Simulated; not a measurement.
**Energy of SnO along a shift of atoms along one path**

System: SnO (Pm, 4 atoms in the cell).
Method: DFT r2SCAN, scalar-relativistic, plane waves, PAW, no spin polarisation.

The 6 runs differ only in the geometry, by a shift of atoms along one path in a fixed cell. The shift s is measured from run 4: Sn1 moves along the Cartesian direction (0.00, −0.85, −0.52), and Sn2 with it in fixed proportion. The structure derives from an entry of the Crystallography Open Database.

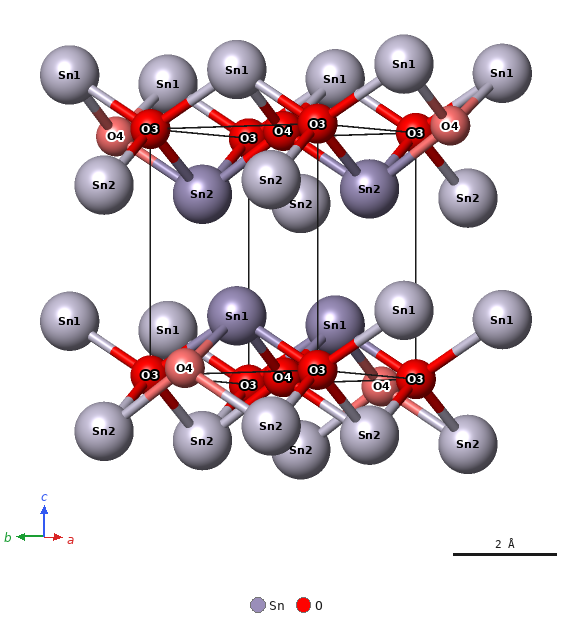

Figure 1. The structure of run 4 (ball-and-stick view of the cell of the calculation, seen at an oblique angle; neighbours outside the cell are drawn fainter; atoms are numbered from 1 in the order of the input). An atom can appear more than once, as a periodic image.

### Input of run 4
```yaml
crystal:
  lattice:
    - [3.802, 0.0, 0.0]
    - [0.0, 3.802, 0.0]
    - [0.0, 0.0, 4.836]
  atoms:
    - { symbol: Sn, position: [0.0, 0.48313495, 0.2304553712] }
    - { symbol: Sn, position: [0.5, -0.01686505, 0.7534553712] }
    - { symbol: O, position: [0.0, 0.0, 0.0] }
    - { symbol: O, position: [0.5, 0.5, 0.0] }
basis:
  ecutwfc: 500
kpoints:
  mp_grid: { grid: [10, 10, 8] }
hamiltonian:
  xc: r2scan
scf:
  occupations: { method: gaussian, width: 0.03 }
output:
  forces: true
  stress: true
  eigenvalues: true
```

Command:
```bash
dft run input.yaml --threads 1 --pin off --max-ram 2560MiB --backend cpu --events-out ev --progress --plain --runs-dir out
```

Run 5 differs from it as follows:
```diff
-    - { symbol: Sn, position: [0.0, 0.48313495, 0.2304553712] }
-    - { symbol: Sn, position: [0.5, -0.01686505, 0.7534553712] }
+    - { symbol: Sn, position: [0.0, 0.4662699, 0.2224107423] }
+    - { symbol: Sn, position: [0.5, -0.0337301, 0.7454107423] }
```

### Results, with one run withheld

```csv
run,shift s of Sn1 (Å),"free energy per atom, from the lowest run given (meV)",pressure (GPa),gap on the mesh (eV),force along the path (eV/Å)
1,−0.2750,49.49,1.93,0.16,2.178
2,−0.1750,11.06,0.53,0.14,0.962
3,−0.0500,0.00,0.11,0.13,−0.231
4,0.0000,5.84,0.33,0.14,−0.709
5,0.0750,?,?,?,?
6,0.1000,36.97,1.48,0.15,−1.835
```

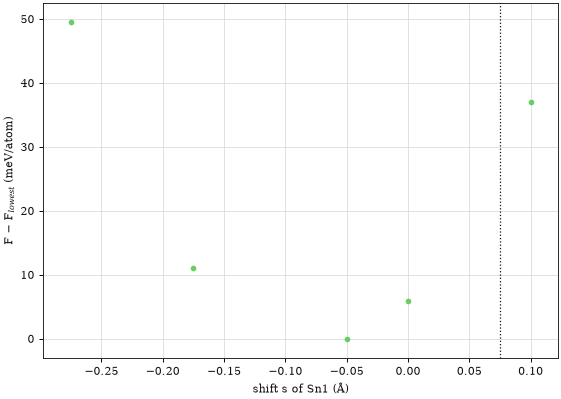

Figure 2. Free energy per atom of the runs given; the dotted line marks run 5.

Estimate the energy of run 5 from the others.

A cubic polynomial in the coordinate, fitted to the 5 runs given, misses them by at most 0.28 meV per atom. With x = s + 0.0800, it reads F = −1.1395 − 8.9098 x + 1253.6 x² − 161.56 x³ (meV per atom). At run 5 it gives 27.00 meV per atom, and the run itself gives 26.50. The slope of the fit gives a force −dF/ds of −1.472 eV/Å along the path (summed over the atoms that move), and the printed forces give −1.521 eV/Å. The fit has its minimum at s = −0.0764 Å.

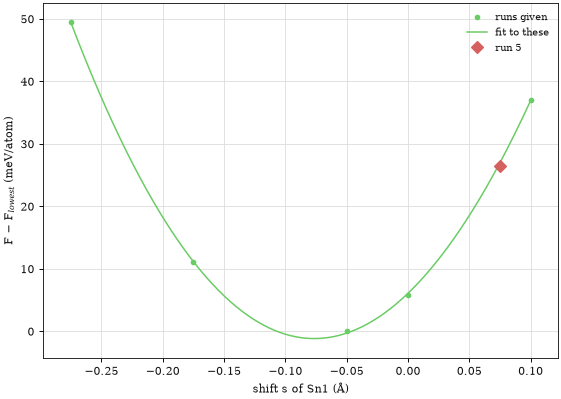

Figure 3. The fit and the withheld run.

### Output, shortened to warnings, some set-up lines, iterations and results (run 5)
```
Basis set: ecut = 500 eV, 1769 PW (Γ), exchange–correlation on 120×120×144 points (64 copies of the dense FFT grid, shifted against one another)
Symmetry: 2 space group operations
k-points: 252 of 800 (time reversal used)
Initial density: superposition of atomic densities (neutral atoms: chi_scale 0, normalization atom), corrected by the library's trained network
[...]
SCF iter   1: F=—  HF=-13214.498475 eV  |F-HF|=—  |Δ(HF+E_count)|=         —  Δρ=8.16e-3  dr2=4.09e-2  dr2_τ=1.19e-1  ethr=1.77e-3  ⟨swp⟩=6.1  Hψ=27961  notcnv=0
SCF iter   2: F=—  HF=-13214.578110 eV  |F-HF|=—  |Δ(HF+E_count)|=   7.96e-2  Δρ=4.91e-3  dr2=9.73e-3  dr2_τ=7.87e-4  ethr=1.02e-4  ⟨swp⟩=2.7  Hψ=11891  notcnv=0
SCF iter   3: F=—  HF=-13214.578695 eV  |F-HF|=—  |Δ(HF+E_count)|=   5.85e-4  Δρ=1.05e-3  dr2=6.18e-4  dr2_τ=8.23e-5  ethr=2.43e-5  ⟨swp⟩=3.0  Hψ=11822  notcnv=0
SCF iter   4: F=—  HF=-13214.578841 eV  |F-HF|=—  |Δ(HF+E_count)|=   1.46e-4  Δρ=2.52e-4  dr2=4.18e-5  dr2_τ=3.23e-6  ethr=1.55e-6  ⟨swp⟩=2.0  Hψ=8288  notcnv=0
SCF iter   5: F=—  HF=-13214.578853 eV  |F-HF|=—  |Δ(HF+E_count)|=   1.22e-5  Δρ=1.20e-4  dr2=1.04e-5  dr2_τ=6.47e-7  ethr=1.05e-7  ⟨swp⟩=2.0  Hψ=8142  notcnv=0
SCF iter   6: F=—  HF=-13214.578854 eV  |F-HF|=—  |Δ(HF+E_count)|=   1.33e-7  Δρ=2.00e-5  dr2=3.00e-7  dr2_τ=1.92e-8  ethr=2.59e-8  ⟨swp⟩=2.0  Hψ=8130  notcnv=0
SCF iter   7: F=-13214.578854 eV  HF=-13214.578854 eV  |F-HF|=1.44e-8  |Δ(HF+E_count)|=   1.37e-7  Δρ=7.09e-6  dr2=3.31e-8  dr2_τ=2.21e-9  ethr=2.50e-10  ⟨swp⟩=6.3  Hψ=28228  …
SCF 1 converged in 7 iterations: F = -13214.578854 eV  dr2 = 3.31e-8
SCF converged after 7 iterations
Free energy (F): -13214.578854 eV
Harris-Foulkes:  -13214.578854 eV  (|F-HF|=1.44e-8)
Internal energy: -13214.578854 eV  (E = F + TS)
E sigma→0 (E₀):  -13214.578854 eV
Entropy (-TS):   -0.000000 eV (-0.000 meV/atom)
Fermi energy:    10.085604 eV
--- Per-component energies (eV) ---
  E_band       = -212.304904
  E_kinetic    = 726.658078
  E_local      = -2670.758436  (includes V_loc(G=0)·N_el)
  E_nonlocal   = 30.151619
  E_hartree    = 1448.969026
  E_xc         = -896.668769
  E_vxc        = -420.132445  (∫ρ·V_xc dr)
  E_paw        = -8639.392322  (= ΣΔE_a)
  E_vpaw       = -802.528728  (= ΣTr[D̂ρ^β])
  E_aug_tail   = 0.002055  (compensation charges beyond the density's cutoff)
  E_vtau       = 26.364382  (kinetic-family band-sum trace: ∫τ·v_τ [+ j·A + Jᵃ·Aᵃ] dr)
  E_ewald      = -3214.946862
  E_core_change = 1.406758  (= ΣΔE_core)
  E_smearing   = -0.000000  (= −TS)
  E_closure    = 0.000000  (closes the sum)
  Σ components = -13214.578854   (vs F -13214.578854, Δ=0.00e0)
--- Forces (eV/Å), atoms counted from 1 ---
  atom   1  Sn     0.00000000     0.70766513     0.64466097
  atom   2  Sn     0.00000000     0.32715722     0.58215799
  atom   3  O      0.00000000    -0.73136450    -0.78432251
  atom   4  O      0.00000000    -0.30344698    -0.44249894
  max |Σ_I F_I| component: 1.09e-5 eV/Å
--- Stress (GPa, compression-positive) ---
        0.364887       0.000000       0.000000
        0.000000       2.371123       0.684341
        0.000000       0.684341       0.555987
  P = ⅓ Tr σ = 1.0973 GPa (10.973 kbar)
```

Time and hardware: 6 timed runs behind this (r2SCAN single point; inputs of 4 atoms) took 34 to 41 s of wall time each (median 35 s), on one thread of Intel Xeon 6975P-C (Granite Rapids). The hosts were shared with other jobs. The program was a development build.
